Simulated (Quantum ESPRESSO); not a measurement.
## Energy of BaTiO3 along an even scaling of the cell

System: BaTiO3 (P4mm, 5 atoms in the cell).
Method: Kohn-Sham DFT of a periodic cell, LDA, GBRV 1.5 LDA, no spin polarisation (Quantum ESPRESSO 7.5).

The 7 runs differ only in the geometry, by an even scaling of the cell at fixed fractional positions. The structure derives from an entry of the Crystallography Open Database.

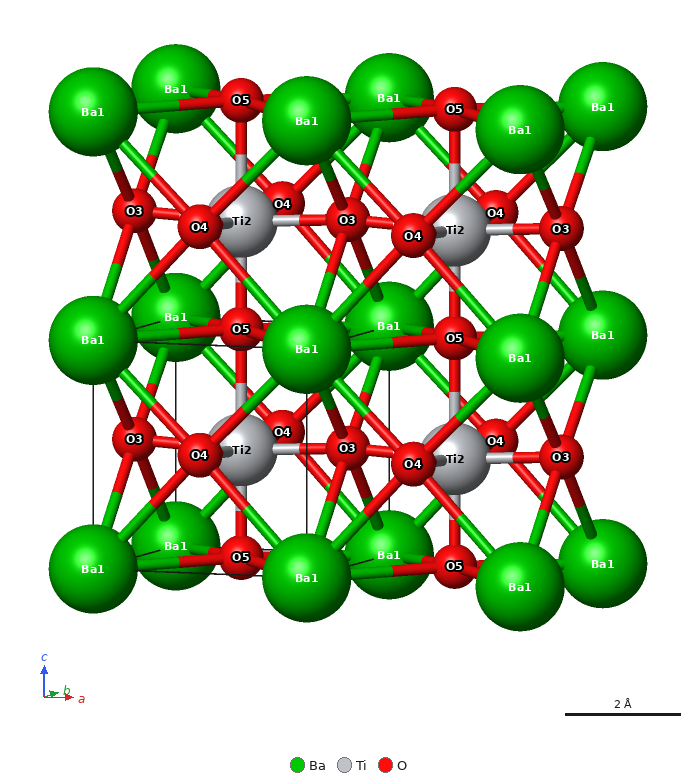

Figure 1. The structure of run 4 (ball-and-stick view of the cell of the calculation, repeated 2 × 1 × 2, seen slightly off an axis; atoms are numbered from 1 in the order of the input).

## Input of run 4
```
&CONTROL
  calculation = 'scf'
  prefix = 'pwscf'
  outdir = './tmp'
  pseudo_dir = './pseudo'
  tprnfor = .true.
  tstress = .true.
  disk_io = 'low'
/
&SYSTEM
  ibrav = 0
  nat = 5
  ntyp = 3
  ecutwfc = 45
  ecutrho = 360
  nbnd = 28
  occupations = 'smearing'
  smearing = 'fd'
  degauss = 0.00367493
/
&ELECTRONS
  conv_thr = 1d-09
  electron_maxstep = 120
  mixing_beta = 0.5
/
ATOMIC_SPECIES
Ba   137.3270 ba_lda_v1.uspp.F.UPF
Ti    47.8670 ti_lda_v1.4.uspp.F.UPF
O     15.9990 o_lda_v1.2.uspp.F.UPF
CELL_PARAMETERS angstrom
   3.9998000000    0.0000000000    0.0000000000
   0.0000000000    3.9998000000    0.0000000000
   0.0000000000    0.0000000000    4.0180000000
ATOMIC_POSITIONS angstrom
Ba     0.0000000000    0.0000000000    0.0000000000
Ti     1.9999000000    1.9999000000    1.9688200000
O      0.0000000000    1.9999000000    2.0773060000
O      1.9999000000    0.0000000000    2.0773060000
O      1.9999000000    1.9999000000    0.0763420000
K_POINTS automatic
7 7 7 0 0 0
```

## File bands.in of run 4
```
&CONTROL
  calculation = 'bands'
  prefix = 'pwscf'
  outdir = './tmp'
  pseudo_dir = './pseudo'
  disk_io = 'low'
  verbosity = 'high'
/
&SYSTEM
  ibrav = 0
  nat = 5
  ntyp = 3
  ecutwfc = 45
  ecutrho = 360
  nbnd = 28
  occupations = 'smearing'
  smearing = 'fd'
  degauss = 0.00367493
/
&ELECTRONS
  conv_thr = 1d-08
  electron_maxstep = 120
  mixing_beta = 0.5
  diago_full_acc = .true.
/
ATOMIC_SPECIES
Ba   137.3270 ba_lda_v1.uspp.F.UPF
Ti    47.8670 ti_lda_v1.4.uspp.F.UPF
O     15.9990 o_lda_v1.2.uspp.F.UPF
CELL_PARAMETERS angstrom
   3.9998000000    0.0000000000    0.0000000000
   0.0000000000    3.9998000000    0.0000000000
   0.0000000000    0.0000000000    4.0180000000
ATOMIC_POSITIONS angstrom
Ba     0.0000000000    0.0000000000    0.0000000000
Ti     1.9999000000    1.9999000000    1.9688200000
O      0.0000000000    1.9999000000    2.0773060000
O      1.9999000000    0.0000000000    2.0773060000
O      1.9999000000    1.9999000000    0.0763420000
K_POINTS crystal
60
 0.0000000000  0.0000000000  0.0000000000 1
 0.0000000000  0.1000000000  0.0000000000 1
 0.0000000000  0.2000000000  0.0000000000 1
 0.0000000000  0.3000000000  0.0000000000 1
 0.0000000000  0.4000000000  0.0000000000 1
 0.0000000000  0.5000000000  0.0000000000 1
 0.1000000000  0.5000000000  0.0000000000 1
 0.2000000000  0.5000000000  0.0000000000 1
 0.3000000000  0.5000000000  0.0000000000 1
 0.4000000000  0.5000000000  0.0000000000 1
 0.5000000000  0.5000000000  0.0000000000 1
 0.4375000000  0.4375000000  0.0000000000 1
 0.3750000000  0.3750000000  0.0000000000 1
 0.3125000000  0.3125000000  0.0000000000 1
 0.2500000000  0.2500000000  0.0000000000 1
 0.1875000000  0.1875000000  0.0000000000 1
 0.1250000000  0.1250000000  0.0000000000 1
 0.0625000000  0.0625000000  0.0000000000 1
 0.0000000000  0.0000000000  0.0000000000 1
 0.0000000000  0.0000000000  0.0833333333 1
 0.0000000000  0.0000000000  0.1666666667 1
 0.0000000000  0.0000000000  0.2500000000 1
 0.0000000000  0.0000000000  0.3333333333 1
 0.0000000000  0.0000000000  0.4166666667 1
 0.0000000000  0.0000000000  0.5000000000 1
 0.0000000000  0.0833333333  0.5000000000 1
 0.0000000000  0.1666666667  0.5000000000 1
 0.0000000000  0.2500000000  0.5000000000 1
 0.0000000000  0.3333333333  0.5000000000 1
 0.0000000000  0.4166666667  0.5000000000 1
 0.0000000000  0.5000000000  0.5000000000 1
 0.0833333333  0.5000000000  0.5000000000 1
 0.1666666667  0.5000000000  0.5000000000 1
 0.2500000000  0.5000000000  0.5000000000 1
 0.3333333333  0.5000000000  0.5000000000 1
 0.4166666667  0.5000000000  0.5000000000 1
 0.5000000000  0.5000000000  0.5000000000 1
 0.4444444444  0.4444444444  0.5000000000 1
 0.3888888889  0.3888888889  0.5000000000 1
 0.3333333333  0.3333333333  0.5000000000 1
 0.2777777778  0.2777777778  0.5000000000 1
 0.2222222222  0.2222222222  0.5000000000 1
 0.1666666667  0.1666666667  0.5000000000 1
 0.1111111111  0.1111111111  0.5000000000 1
 0.0555555556  0.0555555556  0.5000000000 1
 0.0000000000  0.0000000000  0.5000000000 1
 0.0000000000  0.5000000000  0.0000000000 1
 0.0000000000  0.5000000000  0.0833333333 1
 0.0000000000  0.5000000000  0.1666666667 1
 0.0000000000  0.5000000000  0.2500000000 1
 0.0000000000  0.5000000000  0.3333333333 1
 0.0000000000  0.5000000000  0.4166666667 1
 0.0000000000  0.5000000000  0.5000000000 1
 0.5000000000  0.5000000000  0.0000000000 1
 0.5000000000  0.5000000000  0.0833333333 1
 0.5000000000  0.5000000000  0.1666666667 1
 0.5000000000  0.5000000000  0.2500000000 1
 0.5000000000  0.5000000000  0.3333333333 1
 0.5000000000  0.5000000000  0.4166666667 1
 0.5000000000  0.5000000000  0.5000000000 1
```

Command:
```bash
OMP_NUM_THREADS=1 mpirun -n 2 pw.x -nk 2 -in pw.in > pw.out
OMP_NUM_THREADS=1 mpirun -n 2 pw.x -nk 2 -in bands.in > bands.out
```

Run 3 has the same physical settings and fractional positions; its lattice vectors (Å) are:
```
   3.972955    0.000000    0.000000
   0.000000    3.972955    0.000000
   0.000000    0.000000    3.991033
```

## Results, with one run withheld

```csv
run,volume per atom (Å³),"free energy per atom, from the lowest run given (meV)",pressure (GPa),gap on the mesh (eV)
1,12.085,3.35,4.10,1.96
2,12.342,0.00,−0.16,1.92
3,12.599,?,?,?
4,12.856,11.99,−7.34,1.83
5,13.113,26.02,−10.36,1.79
6,13.371,44.63,−13.05,1.75
7,13.628,67.33,−15.44,1.71
```

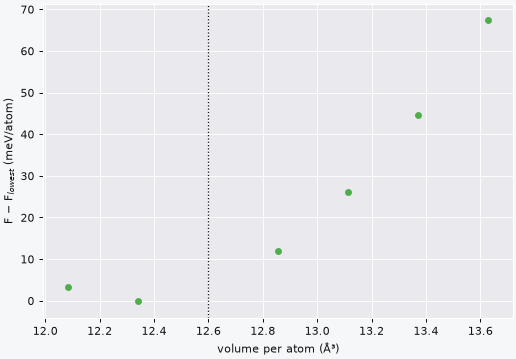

Figure 2. Free energy per atom of the runs given; the dotted line marks run 3.

Fit the runs given and predict run 3.

A cubic polynomial in V^(−2/3) (the Birch–Murnaghan form), fitted to the 6 runs given, misses them by at most 0.02 meV per atom. With x = V^(−2/3) − 0.18199 Å⁻², it reads F = 13.111 − 4965.3 x + 4.6663e+05 x² + 6.8874e+05 x³ (meV per atom). At run 3 it gives 3.12 meV per atom, and the run itself gives 3.10. The slope of the fit gives a pressure −dF/dV of −3.81 GPa there, and the run prints −3.96 GPa. The two needn't agree exactly: the fit is approximate, and the printed stress carries an error of its own. The fit has its minimum at 12.342 Å³ per atom, where V d²F/dV² gives 193 GPa. Cell shape and fractional positions are held, so this is the stiffness under even scaling; the relaxed bulk modulus wasn't computed. The gap on the mesh goes, without turning, from 1.96 eV in run 1 to 1.71 eV in run 7; run 3 has 1.88 eV. These are gaps of this functional on this mesh, which can miss the band edges; they aren't the measured gap.

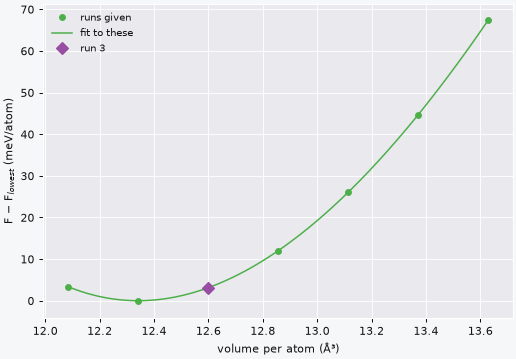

Figure 3. The fit and the withheld run.

## Some lines of the output (run 3)
```
[...]
     total energy              =    -286.91015147 Ry
     total energy              =    -286.72087554 Ry
     total energy              =    -287.20687507 Ry
     total energy              =    -287.20348194 Ry
     total energy              =    -287.20790730 Ry
     total energy              =    -287.20801117 Ry
     total energy              =    -287.20802715 Ry
     total energy              =    -287.20802959 Ry
     total energy              =    -287.20802973 Ry
     the Fermi energy is    11.1974 ev
!    total energy              =    -287.20802973 Ry
     The total energy is F=E-TS. E is the sum of the following terms:
     Computing stress (Cartesian axis) and pressure
          total   stress  (Ry/bohr**3)                   (kbar)     P=      -39.59
```

Notes on the run: negative rho.

Wall time of the runs with 5 atoms in the input: LDA single point (6 runs), 17 to 21 s each; LDA band structure, 31 s. They ran on 2 MPI ranks of Intel Xeon 6975P-C (Granite Rapids). The times give a sense of scale, and aren't a controlled comparison. The hosts were shared, so the times are rough.
